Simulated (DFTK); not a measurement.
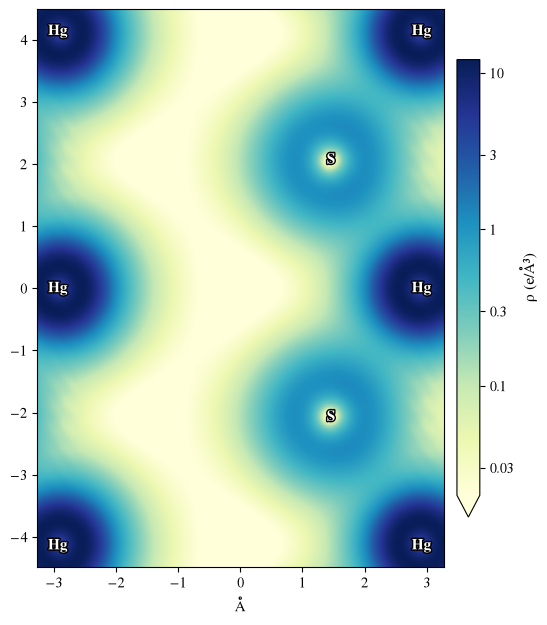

Figure. HgS. Valence electron density on the (011) plane of the conventional cell.

Space group F-43m; spin-polarised, but the moments vanished.

Level of theory: DFTK Kohn-Sham DFT of a periodic cell, LDA-Teter93, dojo.nc.sr.LDA.v0_4_1.standard.upf (DFTK 0.8.2).

Core electrons are replaced by pseudopotentials, and the valence fields are smoothed inside the atomic spheres.

```xyz
8
Lattice="5.8517 0.0000 0.0000 0.0000 0.0000 -5.8517 0.0000 5.8517 0.0000" Properties=species:S:1:pos:R:3 pbc="T T T"
Hg    2.9259    0.0000   -2.9259
Hg    0.0000    2.9259   -2.9259
Hg    0.0000    0.0000    0.0000
Hg    2.9259    2.9259    0.0000
S     4.3888    1.4629   -4.3888
S     1.4629    4.3888   -4.3888
S     1.4629    1.4629   -1.4629
S     4.3888    4.3888   -1.4629
```

### Read the bonding off the picture.

- The plane passes through Hg and S nuclei.
- Hg–S (2.53 Å): ρ is about 0.47 e/Å³ halfway.
- Between the atoms the lowest density in this plane is 0.01 e/Å³.

The DFTK run behind this (2 atoms in its input) needed 6.4 min (wall time) on one thread of Intel Xeon Platinum 8259CL (Skylake/Cascade Lake). Launch command: `julia --threads=1 run.jl`. The host was shared with other jobs, which can slow a run.
